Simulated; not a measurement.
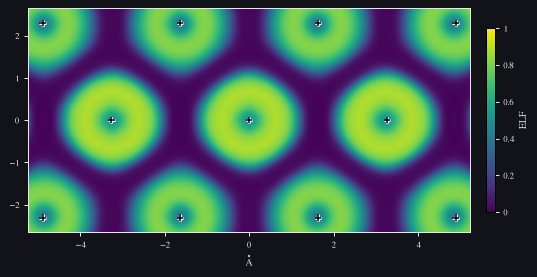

The ELF on a plane through atoms (crosses mark nuclei in the plane).

Method: DFT PBE, scalar-relativistic, plane waves, PAW.

Candidates:
A. Na$_{2}$Te, a = 7.33 Å, b = 7.33 Å, c = 7.33 Å, α = 90.00°, β = 90.00°, γ = 90.00°. Space group Fm-3m; a cell that goes back to a database of computed crystals (as listed there, or changed since), not necessarily the ambient phase.
B. KF, a = 3.26 Å, b = 3.26 Å, c = 3.26 Å, α = 90.00°, β = 90.00°, γ = 90.00°. Space group Pm-3m; a cell that goes back to a database of computed crystals (as listed there, or changed since), not necessarily the ambient phase.
C. Li$_{2}$O, a = 4.63 Å, b = 4.63 Å, c = 4.63 Å, α = 90.00°, β = 90.00°, γ = 90.00°. Space group Fm-3m; a cell that goes back to a database of computed crystals (as listed there, or changed since), not necessarily the ambient phase.

Which candidate gave the map?

Answer. Candidate B: KF on the (011) plane of the conventional cell, which holds K and F. K–F (2.82 Å): the ELF is about 0 at the midpoint; an ionic contact with no shared pair.

Run times: 3 timed runs behind this (PBE cell relaxation; inputs of 2 to 3 atoms) took 1.6 to 20 s of wall time each, on 1 to 4 threads of Arm Neoverse N1. Launch command of the longest: `dft run input.yaml --threads 1 --pin off --max-ram 1331MiB --backend cpu --events-out ev --progress --plain --runs-dir out`. The hosts were shared, and the program was a development build.
